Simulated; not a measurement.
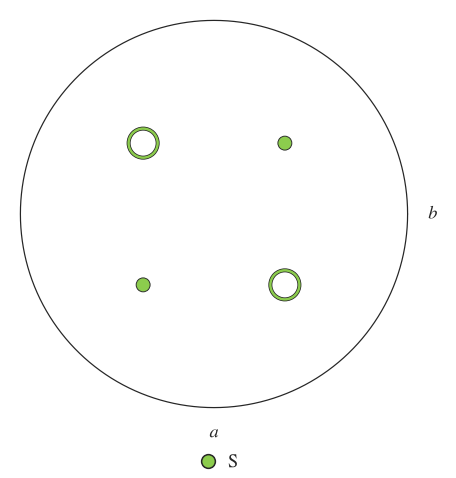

Crystal: BeS, a calculation's input that goes back to an entry of the Crystallography Open Database (an earlier step may have relaxed or displaced it). Directions from one beryllium atom at (0, 0, 0) to its bonded neighbours, in stereographic projection down c (filled: above the plane of the page or in it, open: below). The drawing is computed from the coordinates (standard cell, symmetry found to 0.002 Å).

Neighbours are counted up to 2.45 Å for S.

```
CELL_PARAMETERS angstrom
4.85000 0.00000 0.00000
0.00000 4.85000 0.00000
0.00000 0.00000 4.85000
ATOMIC_POSITIONS crystal
Be 0.00000 0.00000 0.00000
S 0.25000 0.75000 0.25000
Be 0.00000 0.50000 0.50000
S 0.25000 0.25000 0.75000
Be 0.50000 0.00000 0.50000
S 0.75000 0.75000 0.75000
Be 0.50000 0.50000 0.00000
S 0.75000 0.25000 0.25000
```

### How many neighbours are there, and at what angles?

4: 4 S at 2.10 Å. Angles between bonds: 109° (6×).

### What is the site's symmetry in the crystal?

Point group -43m (Td), order 24: three −4 axes, four threefold axes, six mirror planes. In No. 216, F-43m this is Wyckoff position 4a.

Cost: the PBE single point behind this (16 atoms in its input) needed 1.1 s of wall time on 4 threads (processor not recorded). Launch command: `dft run input.yaml --threads 4 --pin off --max-ram 5120MiB --backend cpu --events-out ev --progress --plain --runs-dir out`. The program was a development build.
